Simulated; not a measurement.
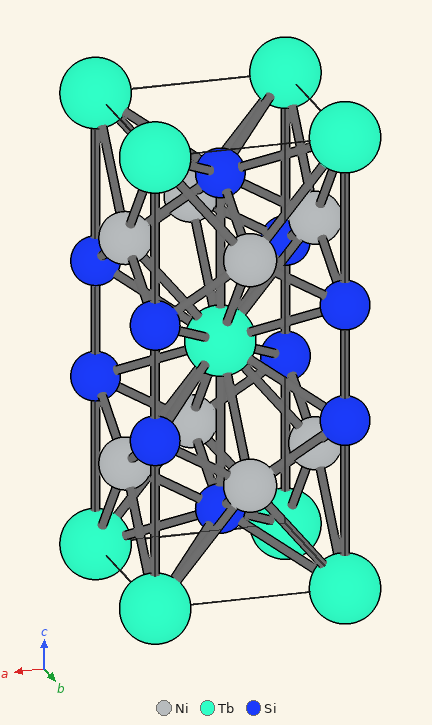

The image is a ball-and-stick drawing of a crystal, viewed from a general direction. The box is the conventional unit cell; atoms on or close to its faces, edges and corners are drawn wherever they repeat.

The cell is given by a = 3.96 Å, b = 3.96 Å, c = 9.54 Å, α = 90.00°, β = 90.00°, γ = 90.00°.

Question: Which compound is drawn?

Answer: TbSi₂Ni₂. The cell holds 2 Tb, 4 Si, 4 Ni, counting shared atoms by their share.

Question: Name the space group.

Answer: I4/mmm (No. 139), with Ni on 4d, Tb on 2a and Si on 4e.

Question: Name the structure type.

Answer: ThCr₂Si₂ type.

Question: Describe the connectivity.

Answer: The bonds build a three-dimensional framework.

The structure was taken from a structure as deposited in the Crystallography Open Database. Earlier steps of the study may have refined or changed the cell and positions. It was run through an electronic-structure code as a DFT input.

Run time: the run behind this (5 atoms in its input) took 87 s (wall time) on 2 threads (processor not recorded). The program was a development build.
